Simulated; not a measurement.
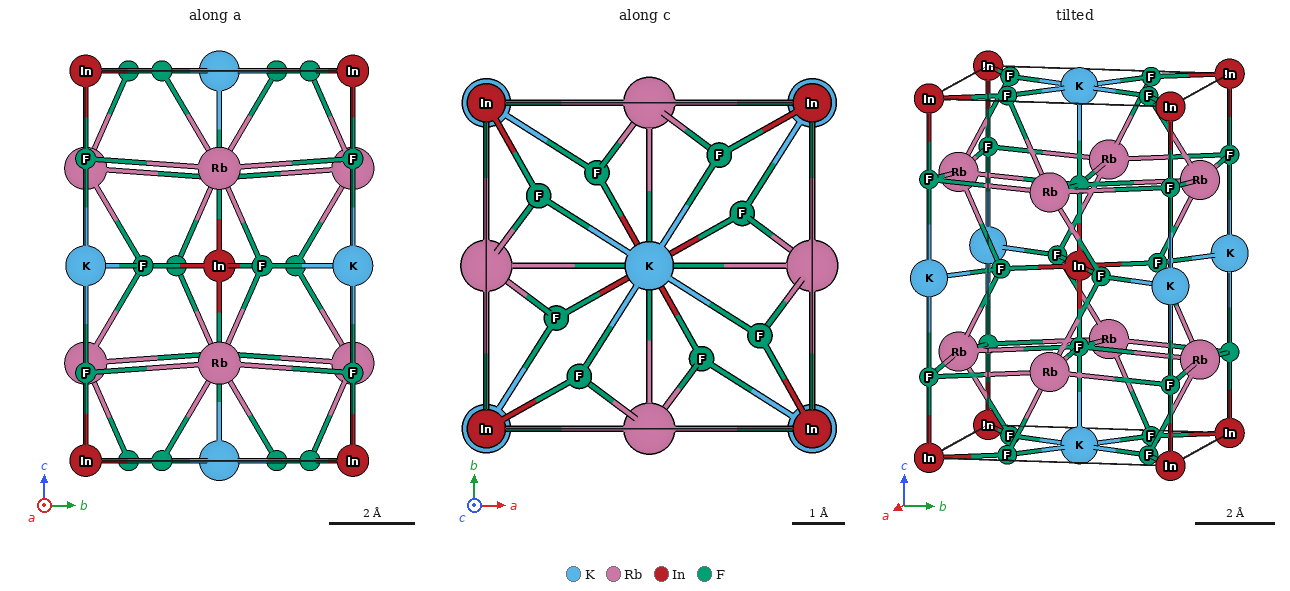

Structure drawing (ball-and-stick), viewed along the a axis, along the c axis and slightly off an axis. The conventional unit cell is outlined; an atom on or near a face, edge or corner is repeated at each equivalent position.

Q: What ratio of elements does the structure have?

A: KRb₂InF₆. The cell holds 2 K, 4 Rb, 2 In, 12 F, counting shared atoms by their share.

Q: What are the crystal system and the lattice centring?

A: Body-centred tetragonal.

Q: Assign the space group.

A: I4/m (No. 87), with K on 2b, Rb on 4d, In on 2a, F on 8h and F on 4e.

The structure was taken from a measured structure from the Crystallography Open Database. Earlier steps of the study may have refined or changed the cell and positions. It was run through an electronic-structure code as a DFT input.

Run time: the PBE band structure behind this (10 atoms in its input) took 12 s (wall time) on 2 threads of AMD EPYC 7R13 (Zen 3), with a peak memory of 0.84 GiB. The host was shared with other jobs. The program was a development build.
